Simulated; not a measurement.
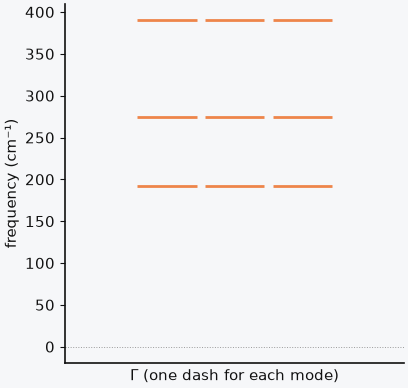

**Figure.** Zone-centre optical phonon frequencies (the three acoustic modes are left out) for LiGa, space group Fd-3m (No. 227).

No frequency is imaginary, so the structure is stable to these displacements (zone-boundary modes weren't tested here). The highest mode lies at 390.3 cm⁻¹. The optical modes lie at 192.3 (×3), 274.4 (×3), 390.3 (×3) cm⁻¹.

Calculation: harmonic phonon frequencies at the zone centre with atoms at rest in the given cell, without the long-range term of polar modes, the three translations left out, imaginary frequencies are negative; plane waves with PAW datasets, Γ-centred k mesh. Level: LDA, no spin polarisation.

- wave cutoff: 420 eV
- k mesh: 12×12×12
- occupations: Fermi–Dirac
- smearing width: 0.15 eV
- pressure: 2 GPa
- phonon method: linear response

Starting cell:
```xyz
4
Lattice="0.0000 2.9929 2.9929 2.9929 0.0000 2.9929 2.9929 2.9929 0.0000" Properties=species:S:1:pos:R:3 pbc="T T T"
Li    0.0000    0.0000    0.0000
Li    1.4965    1.4965    1.4965
Ga    2.9929    2.9929    2.9929
Ga    4.4894    4.4894    4.4894
```

Keep in mind: metal sensitive to the k mesh.

Time and hardware: the LDA phonon run behind this took 55 s on one thread of Arm Neoverse V2, with a peak memory of 0.88 GiB. Command: `dft run input.yaml --threads 1 --pin off --max-ram 3072MiB --backend cpu --events-out ev --progress --plain --runs-dir out`. The host was shared, and the program was a development build.
